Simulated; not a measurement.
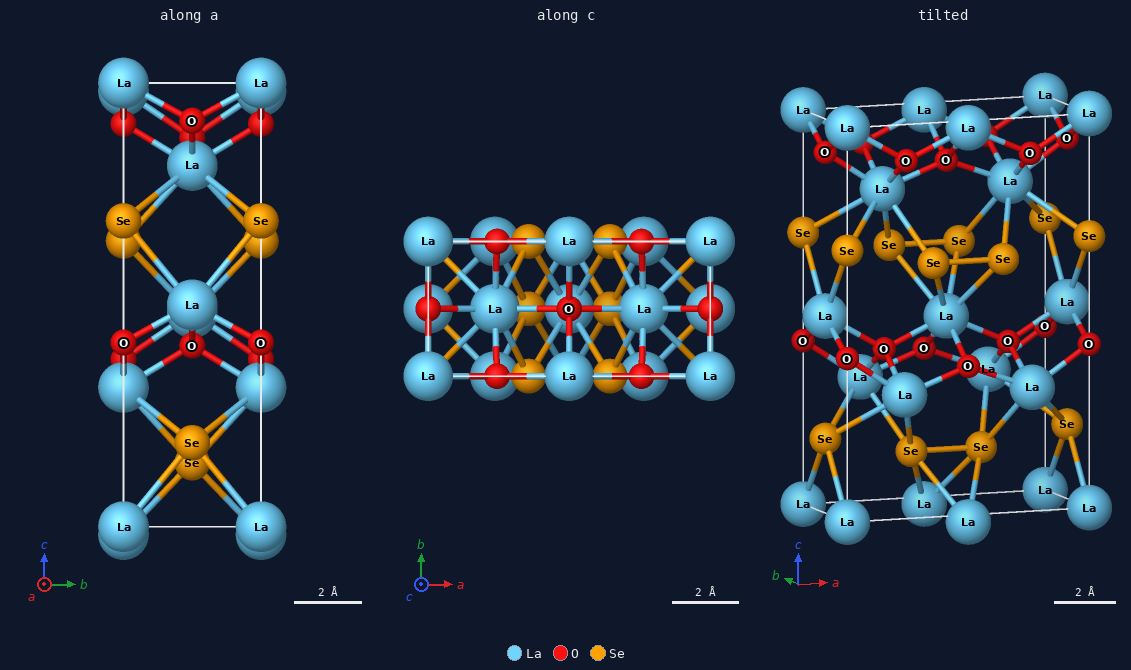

The crystal in a ball-and-stick representation, seen along the a axis, along the c axis and slightly off an axis. Lines trace the edges of the conventional unit cell.

Lattice: a = 8.612 Å, b = 4.112 Å, c = 13.267 Å, α = 90.00°, β = 90.00°, γ = 90.00°.

**Formula?**

La4Se3O4. The cell holds 8 La, 6 Se, 8 O, counting shared atoms by their share.

**Give the crystal system and centring.**

Base-centred orthorhombic.

**What is the coordination of O?**

Four La at about 2.3 to 2.5 Å.

**What extended units do the bonds make?**

The bonds build a three-dimensional framework.

About the cell: it is a structure as deposited in the Crystallography Open Database, scaled to 100.8 % of the listed volume, and it is unrelaxed. It went into a calculation with the program.

Cost: the run behind this (11 atoms in its input) took 2.7 min (wall time) on one thread (processor not recorded). The program was a development build.
